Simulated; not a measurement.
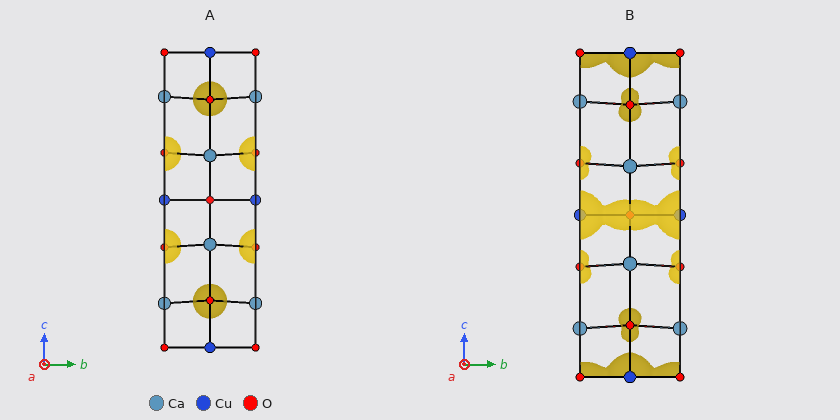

Ca2CuO3: densities of the states in two energy windows, as isosurfaces (each at a level of its own) in the conventional cell.

Space group Immm; not relaxed (largest force 0.3 eV/Å); the calculation finds a residual pressure of about 3 GPa at this fixed cell; spin-polarised. Net moment 0.2 μB in the 6-atom cell of the calculation; not all magnetic orders were tried. Effective Hubbard U: 4.0 eV on Cu d.

These are results of DFT PBE+U, scalar-relativistic, plane waves, PAW, not measurements.

The plotted fields are those of the smooth pseudo-waves, so they aren't physical inside the PAW spheres.

```
Ca Cu O
1.0
     3.25900    0.00000    0.00000
     0.00000    3.77900    0.00000
     0.00000    0.00000   12.23900
Ca Cu O
4 2 6
Cartesian
  1.6295 0.0000 10.4032
  0.0000 1.8895 4.2836
  0.0000 1.8895 7.9554
  1.6295 0.0000 1.8358
  1.6295 0.0000 6.1195
  0.0000 1.8895 0.0000
  1.6295 0.0000 8.0777
  0.0000 1.8895 1.9582
  0.0000 1.8895 10.2808
  1.6295 0.0000 4.1613
  1.6295 1.8895 6.1195
  0.0000 0.0000 0.0000
```

Match the panels to the energy ranges (zero at the Fermi level): −17.3 to −16.6 eV and −7.3 to −4.8 eV.

Answer. Panel A: −17.3 to −16.6 eV, a separate group of bands (semicore or deep states), mainly O 2s (85 %) and Ca 3p (10 %).
Panel B: −7.3 to −4.8 eV, the lower third of the occupied valence band, mainly Cu 3d (55 %) and O 2p (40 %).
The characters are Löwdin shares on a minimal set of atomic orbitals.

Of two timed runs behind this (inputs of 6 atoms), the shorter took 30 s of wall time and the longer 85 s, on 2 threads of Arm Neoverse N1. Launch command: `dft run input.yaml --threads 2 --pin off --max-ram 4096MiB --backend cpu --events-out ev --progress --plain --runs-dir out`. The hosts were shared with other jobs. The program was a development build.
